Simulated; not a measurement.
System: PbI₂, space group P6_3mc (No. 186).

Structure:
```
CELL_PARAMETERS angstrom
4.56145 0.00000 0.00000
-2.28072 3.95033 0.00000
0.00000 0.00000 14.12968
ATOMIC_POSITIONS crystal
Pb 0.33333 0.66667 0.00002
Pb 0.66667 0.33333 0.50002
I 0.33333 0.66667 0.36686
I 0.66667 0.33333 0.86686
I 0.00000 0.00000 0.63312
I 0.00000 0.00000 0.13312
```

How it was computed, with an electronic-structure code: Born effective charges by linear response at the zone centre, in units of the proton charge, Cartesian axes of the given cell; DFT, r2SCAN, plane waves, PAW. Level: r2SCAN, no spin polarisation.

- periodic directions: 3
- potentials: PAW
- wave cutoff: 500 eV
- k mesh: 6×6×2

What does the calculation give for the mean Born effective charge of each atom? The cases: Pb 1; Pb 2; I 1; I 2; I 3; I 4.

Pb 1 and Pb 2 share the largest size, 3.33 e, and the charges add up to 0.00 e. Pb 1 and Pb 2 are equally anisotropic; for Pb 1: its diagonal components run from 1.93 to 4.03 e.

```csv
atom,mean Born effective charge (e),Born charge xx (e),Born charge zz (e)
Pb 1,3.33,4.025,1.929
Pb 2,3.33,4.025,1.929
I 1,-1.65,-1.997,-0.955
I 2,-1.65,-1.997,-0.955
I 3,-1.68,-2.029,-0.975
I 4,-1.68,-2.029,-0.975
```

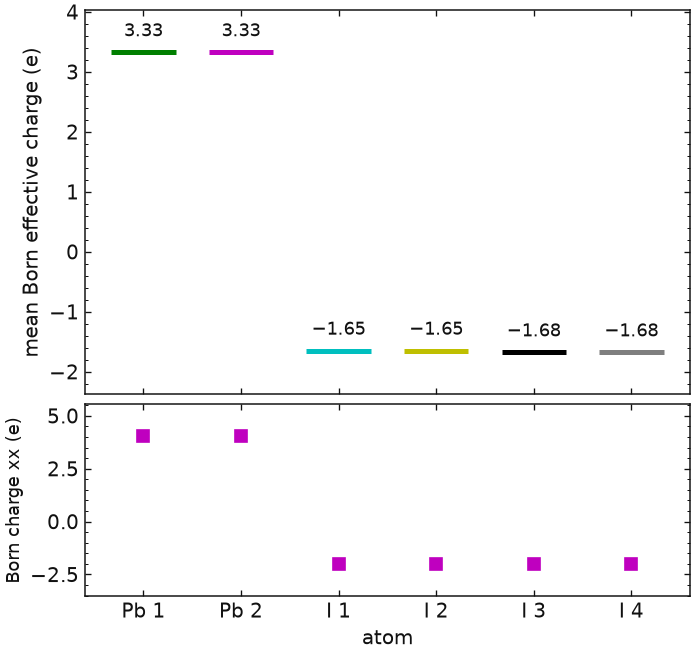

Time and hardware: the run behind this (6 atoms in its input) took 5.4 min of wall time on 2 threads of AMD EPYC 7R13 (Zen 3), with a peak memory of 3.9 GiB. The command was `dft run input.yaml --threads 2 --pin off --max-ram 20275MiB --backend cpu --events-out ev --progress --plain --runs-dir out`. The host was shared, and the program was a development build.
